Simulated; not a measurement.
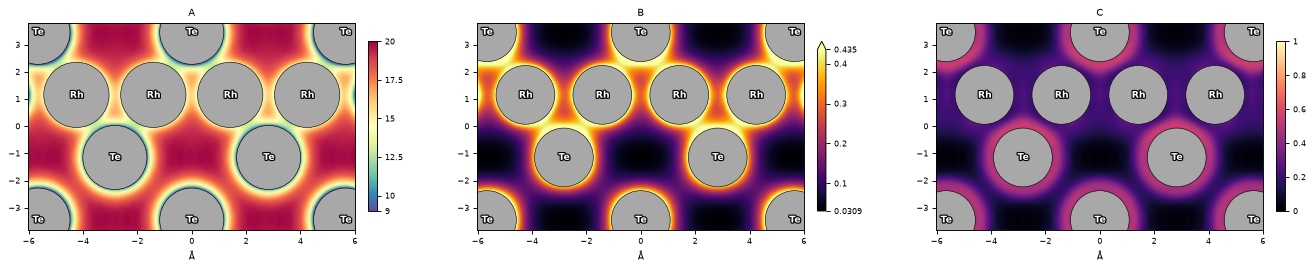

TeRh: 3 fields on the (110) plane of the conventional cell, with unlabelled colour scales. Grey discs cover the atomic cores.

Space group P6₃/mmc; computed without spin polarisation.

All numbers below come from an electronic-structure code, DFT PBEsol, scalar-relativistic, plane waves, PAW.

```
Te Rh
1.0
     3.99000    0.00000    0.00000
    -1.99500    3.45544    0.00000
     0.00000    0.00000    5.66000
Te Rh
2 2
Direct
  0.33333 0.66667 0.25000
  0.66667 0.33333 0.75000
  0.00000 0.00000 0.00000
  0.00000 0.00000 0.50000
```

Question: The panels show electron localisation function, electrostatic potential energy of an electron and valence pseudo-density in some order. Assign them.

Answer: Panel A: electrostatic potential energy of an electron (low next to the atoms, rising into the space between them). Panel B: valence pseudo-density. Panel C: electron localisation function. From the grid: Te–Rh (2.70 Å): ρ is about 0.42 e/Å³ halfway; the ELF is about 0.45 at the midpoint.

A run of the PBEsol single point behind this (4 atoms in its input) took 22 s of wall time on one thread of Arm Neoverse V1, with a peak memory of 0.47 GiB. Command: `dft run input.yaml --threads 1 --pin off --max-ram 2560MiB --backend cpu --events-out ev --progress --plain --runs-dir out`. The host was shared, and the program was a development build.
